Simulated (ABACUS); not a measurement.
## C: band-structure run (part 1 of 2)

- system: C (4 atoms in the cell)
- method: Kohn-Sham DFT of a periodic cell, SCAN, SG15 ONCV 1.2 PBE, no spin polarisation (ABACUS 3.10.1)

The structure derives from an entry of the Crystallography Open Database.

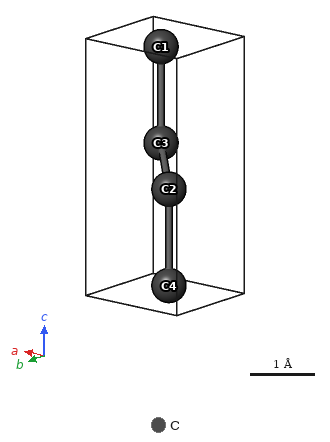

The input geometry (ball-and-stick view of the cell of the calculation, seen at an oblique angle; atoms are numbered from 1 in the order of the input).

The input:
```
INPUT_PARAMETERS
suffix              C
calculation         scf
basis_type          pw
pseudo_dir          ./
latname             hexagonal
symmetry            1
dft_functional      scan
ecutwfc             95
pseudo_rcut         10
nspin               1
nbands              18
ks_solver           dav
smearing_method     fd
smearing_sigma      0.00367493
scf_thr             1e-08
scf_nmax            100
mixing_type         broyden
mixing_beta         0.7
cal_force           1
cal_stress          1
mixing_tau          1
out_chg             1
kpar                4
```

File STRU:
```
ATOMIC_SPECIES
C 12.0110 C_ONCV_PBE-1.2.upf

LATTICE_CONSTANT
4.7660782589

LATTICE_PARAMETERS
1.6330042425

ATOMIC_POSITIONS
Direct

C
0.0
4
0.6666666667 0.3333333333 0.9375000000 1 1 1
0.3333333333 0.6666666667 0.4375000000 1 1 1
0.6666666667 0.3333333333 0.5625000000 1 1 1
0.3333333333 0.6666666667 0.0625000000 1 1 1
```

File KPT:
```
K_POINTS
0
Gamma
8 8 4 0 0 0
```

Command:
```bash
OMP_NUM_THREADS=1 mpirun -np 4 abacus > log
```

Log:
```
ABACUS v3.10.1

               Atomic-orbital Based Ab-initio Computation at UStc

 ------------------------------------------------------------------------------------

 READING GENERAL INFORMATION
                           global_out_dir = OUT.C/
                           global_in_card = INPUT
                               pseudo_dir = ./
                              orbital_dir =
                                    DSIZE = 4
                                    GSIZE = 1

 READING UNITCELL INFORMATION
                                    ntype = 1
                  lattice constant (Bohr) = 4.76608
              lattice constant (Angstrom) = 2.5221

 READING ATOM TYPE 1
                               atom label = C
                      L=0, number of zeta = 1
                      L=1, number of zeta = 1
                      L=2, number of zeta = 1
             number of atom for this type = 4

                        TOTAL ATOM NUMBER = 4
DIRECT COORDINATES
    atom                   x                   y                   z     mag                  vx                  vy                  vz
taud_C1            0.6666666667        0.3333333333        0.9375000000  0.0000        0.0000000000        0.0000000000        0.0000000000
taud_C2            0.3333333333        0.6666666667        0.4375000000  0.0000        0.0000000000        0.0000000000        0.0000000000
taud_C3            0.6666666667        0.3333333333        0.5625000000  0.0000        0.0000000000        0.0000000000        0.0000000000
taud_C4            0.3333333333        0.6666666667        0.0625000000  0.0000        0.0000000000        0.0000000000        0.0000000000

                          Volume (Bohr^3) = 153.109
                             Volume (A^3) = 22.6884

 Lattice vectors: (Cartesian coordinate: in unit of a_0)
                   +1                  +0                  +0
                 -0.5           +0.866025                  +0
                   +0                  +0              +1.633
 Reciprocal vectors: (Cartesian coordinate: in unit of 2 pi/a_0)
                   +1            +0.57735                  -0
                   -0             +1.1547                  -0
                   +0                  -0           +0.612368
 The esolver type has been set to : ksdft_pw

                PAO radial cut off (Bohr) = 10

 Read in pseudopotential file is C_ONCV_PBE-1.2.upf
                     pseudopotential type = NC
          exchange-correlation functional = PBE
                 nonlocal core correction = 0
                        valence electrons = 4
                                     lmax = 1
                           number of zeta = 0
                     number of projectors = 4
                           L of projector = 0
                           L of projector = 0
                           L of projector = 1
                           L of projector = 1
 XC functional updated to : scan
          exchange-correlation functional = SCAN
     initial pseudo atomic orbital number = 0

 SETUP THE ELECTRONS NUMBER
             electron number of element C = 4
       total electron number of element C = 16
            AUTOSET number of electrons:  = 16
                           occupied bands = 8
                                   NBANDS = 18
                                   NLOCAL = 36

 SETUP THE PLANE WAVE BASIS
 energy cutoff for charge/potential (unit:Ry) = 380
            fft grid for charge/potential = [ 30, 30, 50 ]
                        fft grid division = [ 1, 1, 1 ]
        big fft grid for charge/potential = [ 30, 30, 50 ]
                                     nbxx = 45000
                                     nrxx = 45000

 SETUP PLANE WAVES FOR CHARGE/POTENTIAL
                    number of plane waves = 19087
                         number of sticks = 595

 PARALLEL PW FOR CHARGE/POTENTIAL
     PROC   COLUMNS(POT)             PW
        1            595          19087
 --------------- sum -------------------
        1            595          19087
                            number of |g| = 971
                                  max |g| = 217.708
                                  min |g| = 0

----------- Double Check Mixing Parameters Begin ------------
mixing_type: broyden
mixing_beta: 0.7
mixing_gg0: 1
mixing_gg0_min: 0.1
mixing_ndim: 8
----------- Double Check Mixing Parameters End ------------

 LATTICE VECTORS: (CARTESIAN COORDINATE: IN UNIT OF A0)
                   +1                  +0                  +0
                 -0.5           +0.866025                  +0
                   +0                  +0              +1.633
                       right hand lattice = 1
                                   NORM_A = 1
                                   NORM_B = 1
                                   NORM_C = 1.633
                           ALPHA (DEGREE) = 90
                           BETA  (DEGREE) = 90
                           GAMMA (DEGREE) = 120

 The lattice vectors have been changed (STRU_SIMPLE.cif)

(for optimal symmetric configuration:)
                             BRAVAIS TYPE = 4
                     BRAVAIS LATTICE NAME = 04. Hexagonal cell
                                    ibrav = 4
                                    IBRAV = 4
                                  BRAVAIS = HEXAGONAL CELL
                       LATTICE CONSTANT A = 1
                                C/A RATIO = 1.633
Original cell was already a primitive cell.
                        ROTATION MATRICES = 24
              PURE POINT GROUP OPERATIONS = 12
                   SPACE GROUP OPERATIONS = 24
                                       C2 = 3
                                       C3 = 2
                                       C4 = 0
                                       C6 = 0
                                       S1 = 3
                                       S3 = 0
                                       S4 = 0
                                       S6 = 2
                              POINT GROUP = D_3d
                                       C2 = 7
                                       C3 = 2
                                       C4 = 0
                                       C6 = 2
                                       S1 = 7
                                       S3 = 2
                                       S4 = 0
                                       S6 = 2
               POINT GROUP IN SPACE GROUP = D_6h

 SETUP K-POINTS
                                    nspin = 1
                   Input type of k points = Monkhorst-Pack(Gamma)
                                   nkstot = 256
                       right hand lattice = 1
(for reciprocal lattice: )
                             BRAVAIS TYPE = 4
                     BRAVAIS LATTICE NAME = 04. Hexagonal cell
                                    ibrav = 4
                       right hand lattice = 1
(for k-lattice: )
                             BRAVAIS TYPE = 4
                     BRAVAIS LATTICE NAME = 04. Hexagonal cell
                                    ibrav = 4
                       right hand lattice = 1
                        ROTATION MATRICES = 24
                               nkstot_ibz = 30
K-POINTS REDUCTION ACCORDING TO SYMMETRY
     IBZ    DIRECT_X    DIRECT_Y    DIRECT_Z  WEIGHT  ibz2bz
       1  0.00000000  0.00000000  0.00000000  0.0039       0
       2 -0.12500000  0.12500000  0.00000000  0.0234       1
       3 -0.25000000  0.25000000  0.00000000  0.0234       2
       4 -0.37500000  0.37500000  0.00000000  0.0234       3
       5  0.50000000  0.50000000  0.00000000  0.0117       4
       6 -0.12500000  0.25000000  0.00000000  0.0234       9
       7 -0.25000000  0.37500000  0.00000000  0.0469      10
       8  0.50000000  0.37500000  0.00000000  0.0469      11
       9  0.50000000  0.25000000  0.00000000  0.0234      18
      10  0.37500000  0.37500000  0.00000000  0.0234      19
      11  0.00000000  0.00000000  0.25000000  0.0078      64
      12 -0.12500000  0.12500000  0.25000000  0.0469      65
      13 -0.25000000  0.25000000  0.25000000  0.0469      66
      14 -0.37500000  0.37500000  0.25000000  0.0469      67
      15  0.50000000  0.50000000  0.25000000  0.0234      68
      16 -0.12500000  0.25000000  0.25000000  0.0469      73
      17 -0.25000000  0.37500000  0.25000000  0.0938      74
      18  0.50000000  0.37500000  0.25000000  0.0938      75
      19  0.50000000  0.25000000  0.25000000  0.0469      82
      20  0.37500000  0.37500000  0.25000000  0.0469      83
      21  0.00000000  0.00000000  0.50000000  0.0039     128
      22 -0.12500000  0.12500000  0.50000000  0.0234     129
      23 -0.25000000  0.25000000  0.50000000  0.0234     130
      24 -0.37500000  0.37500000  0.50000000  0.0234     131
      25  0.50000000  0.50000000  0.50000000  0.0117     132
      26 -0.12500000  0.25000000  0.50000000  0.0234     137
      27 -0.25000000  0.37500000  0.50000000  0.0469     138
      28  0.50000000  0.37500000  0.50000000  0.0469     139
      29  0.50000000  0.25000000  0.50000000  0.0234     146
      30  0.37500000  0.37500000  0.50000000  0.0234     147

                               nkstot now = 30
[... K-POINTS DIRECT COORDINATES: 30 rows ...]

           k-point number in this process = 8
       minimum distributed K point number = 7
[... stars of the k points ...]

[... K-POINTS CARTESIAN COORDINATES: 8 rows ...]

[... K-POINTS DIRECT COORDINATES: 8 rows ...]

 SETUP PLANE WAVES FOR WAVE FUNCTIONS
     energy cutoff for wavefunc (unit:Ry) = 95
              fft grid for wave functions = [ 30, 30, 50 ]
                    number of plane waves = 3489
                         number of sticks = 199

 PARALLEL PW FOR WAVE FUNCTIONS
     PROC   COLUMNS(POT)             PW
        1            199           3489
 --------------- sum -------------------
        1            199           3489

 SETUP NONLOCAL PSEUDOPOTENTIALS IN PLANE WAVE BASIS
 C non-local projectors:
 projector 1 L=0
 projector 2 L=0
 projector 3 L=1
 projector 4 L=1
      TOTAL NUMBER OF NONLOCAL PROJECTORS = 32

 Init Non-Local PseudoPotential table :
 Init Non-Local-Pseudopotential done.

                                     npwx = 2413

 -------------------------------------------
 SELF-CONSISTENT
 -------------------------------------------
                                 init_chg = atomic

 PW ALGORITHM --------------- ION=   1  ELEC=   1--------------------------------

 Density error is 0.17831528246
                          Error Threshold = 0.01
----------------------------------------------------------
     Energy           Rydberg                 eV
----------------------------------------------------------
 E_KohnSham     -45.4691544999       -618.6395844403
 E_Harris       -44.2240128592       -601.6985633105
 E_Fermi        1.1527967030         15.6846037966
----------------------------------------------------------

 PW ALGORITHM --------------- ION=   1  ELEC=   2--------------------------------

 Density error is 0.0229891473408
                          Error Threshold = 0.00111447051537
----------------------------------------------------------
     Energy           Rydberg                 eV
```
